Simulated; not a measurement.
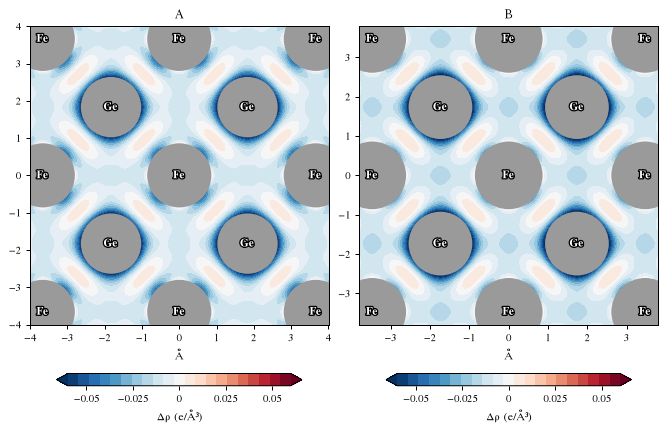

Fe₃Ge: deformation density on the (001) plane of the conventional cell at two volumes, with the same fractional coordinates and one colour scale. Grey discs cover the cores.

Space group Pm-3m; spin-polarised. The cell comes from a database of computed structures, not from a measurement.

Computed with DFT PBE, scalar-relativistic, plane waves, PAW.

How do the two volumes compare, and how does the bonding charge respond?

A is the larger cell: B has 85 % of the volume of A. From A to B, Fe–Ge goes from 2.59 to 2.45 Å, and Δρ at its midpoint from +0.006 to +0.008 e/Å³. The pressure is −3 GPa in A and 35 GPa in B. The rearranged charge is 0.15 e an atom in A and 0.14 e in B. The net moment is 6.47 μB a cell in A and 5.66 μB in B.

Run times: 42 s (base cell) and 40 s (scaled cell), on 2 threads of Arm Neoverse N1, on a shared host.
